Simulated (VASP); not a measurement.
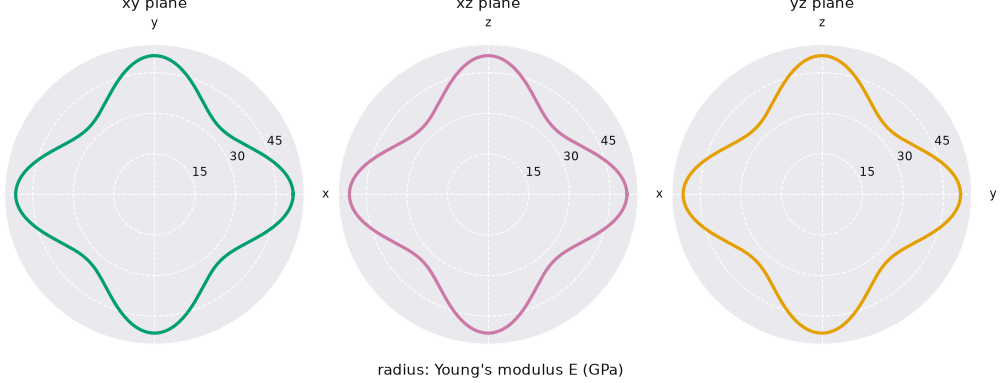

The plot gives the computed Young's modulus as a function of direction in the xy, xz and yz planes.

How it was computed, with VASP 6.6.1: plane-wave DFT, no spin polarisation; elastic constants in Voigt order on the axes of the given cell. Level: PBEsol.

**For which of these solids was it computed?**
A. NaCl, Fm-3m (No. 225), 22.0 Å³/atom
B. NbB₂, P6/mmm (No. 191), 9.1 Å³/atom
C. YS, Fm-3m (No. 225), 20.3 Å³/atom

A, NaCl: E along x, y, z: 51.3, 51.3, 51.3 GPa. The others give: YS, E along x, y, z: 220, 220, 220 GPa; NbB₂, E along x, y, z: 524, 524, 334 GPa.

Time and hardware: 3 timed runs behind this (inputs of 2 to 3 atoms) took 3.9 to 11 min of wall time each, on 1 to 4 MPI ranks of various AMD EPYC and Intel Xeon processors. The hosts were shared with other jobs, which can slow a run.
